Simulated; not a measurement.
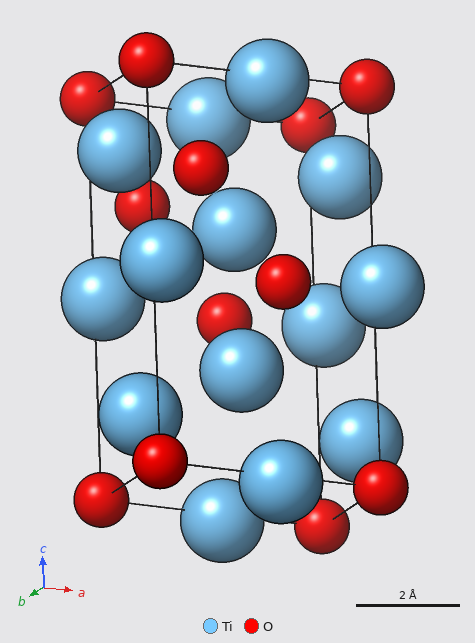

A spheres-only rendering, viewed from a general direction. The frame is the unit cell; atoms at its boundary are shown with their periodic copies.

Ti2O, a = 4.70 Å, b = 2.93 Å, c = 8.15 Å, α = 90.00°, β = 92.05°, γ = 90.00°.

Level of theory and settings: DFT r2SCAN, scalar-relativistic, plane waves, PAW, a cutoff energy of 500 eV, an 8×14×6 k-point grid, Gaussian smearing of 0.15 eV, no spin polarisation.

Question: How large a gap does the method give, if there is one?

Answer: No gap: in this calculation bands cross the Fermi level.

Question: Under what pressure is the structure?

Answer: The computed pressure is 2.8 GPa (compressed: it would expand). The stress isn't hydrostatic: its largest component is 4.3 GPa in size.

The structure comes from a structure listed in the Materials Project. The cell was then strained or its atoms displaced on purpose. The program was used for an electronic-structure calculation on it.

At this level of theory the run's own cell isn't at rest (forces up to 3.3 eV/Å), so its distances can differ from those at equilibrium, the more so the softer the solid.

The r2SCAN single point behind this (9 atoms in its input) took 3.3 min on 2 threads of virtual AMD Turin (Zen 5), with a peak memory of 1.9 GiB. Command: `dft run input.yaml --threads 2 --pin off --max-ram 5120MiB --backend cpu --events-out ev --progress --plain --runs-dir out`. The host was shared, so the time is rough. The program was a development build.
